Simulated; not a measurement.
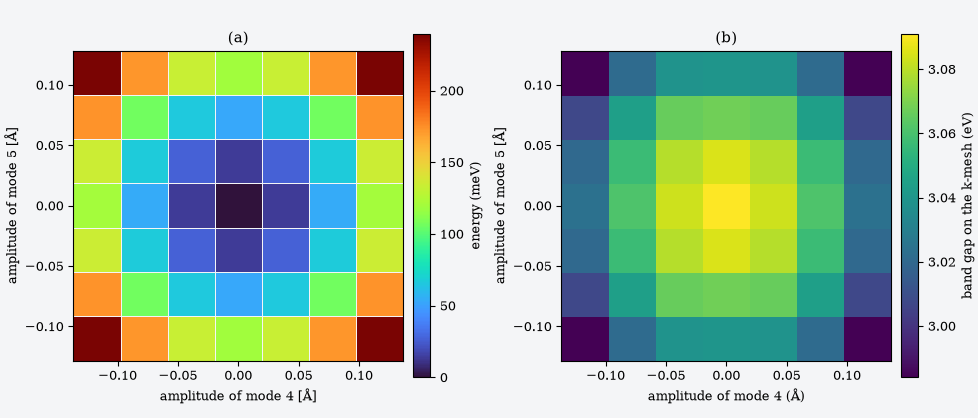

AlGaN2 (P3m1, No. 156; 8 atoms in the cell). 
- The energy is mapped over two normal modes frozen in (zone-centre modes of the 8-atom cell of this scan, which folds in the wave vector (0, 1/2, 1/2) of the primitive cell).
- Coordinates scanned: (1) amplitude of mode 4 (176 cm⁻¹), largest displacement; (2) amplitude of mode 5 (182 cm⁻¹), largest displacement.
- Nothing is relaxed (the cell and all other modes fixed).
- Grid: 7 × 7 points; 16 points were computed and 33 follow by symmetry.
- Points are written as (first, second).
- Energies: meV per cell, counted from the lowest grid point.
- These are results of an electronic-structure code, DFT LDA, scalar-relativistic, plane waves, PAW, not measurements. Settings: cutoff 520 eV, k-mesh 8×8×8, gaussian smearing 0.05 eV, no spin polarisation.

Panel (a) is the energy and panel (b) the computed band gap on the k-mesh on the same grid.

In the figure: one coloured cell a grid point.

Q: How does the band gap on the k-mesh vary over the map, and what is it at the lowest grid point?

A: It runs from 2.98 eV at (−0.117 Å, −0.110 Å) to 3.09 eV at (0.000 Å, 0.000 Å). At the lowest grid point, (0.000 Å, 0.000 Å), it is 3.09 eV.

PAW datasets: the set soft_1.

Timing: the run behind this (8 atoms in its input) took 22 min of wall time on 2 threads of Arm Neoverse N1. Command: `dft run input.yaml --threads 2 --pin off --max-ram 4096MiB --backend cpu --events-out ev --progress --plain --runs-dir out`. The host was shared, so the time is rough. The program was a development build.
